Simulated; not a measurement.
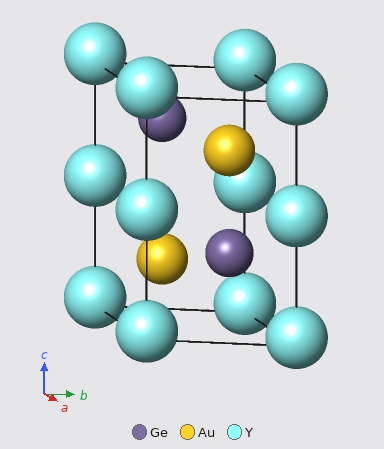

Structure drawing (spheres-only), viewed slightly off an axis. The frame is the simulation cell; atoms at its boundary are shown with their periodic copies.

Method used: unnamed code, DFT, PAW plane waves, PBE. It ran with 420 eV cutoff, a 9×9×5 sampling of the Brillouin zone, Fermi-Dirac smearing of 0.1 eV, no spin polarisation.

### List the Bader charges.

Y +1.67 e; Ge -0.47 e; Au -1.20 e.

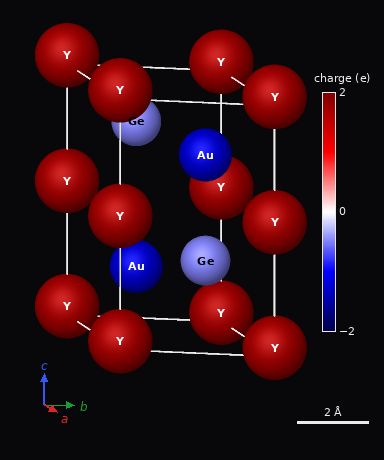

The atoms coloured by those charges.

Starting structure: a structure as deposited in the Crystallography Open Database, scaled to 99.7 % of the listed volume. Atoms and cell were optimised with the program, DFT, PAW plane waves, PBE.

Time and hardware: the run behind this (6 atoms in its input) took 3 min on 2 threads of AMD EPYC 7R43 (Zen 3), with a peak memory of 0.55 GiB. The host was shared, and the program was a development build.
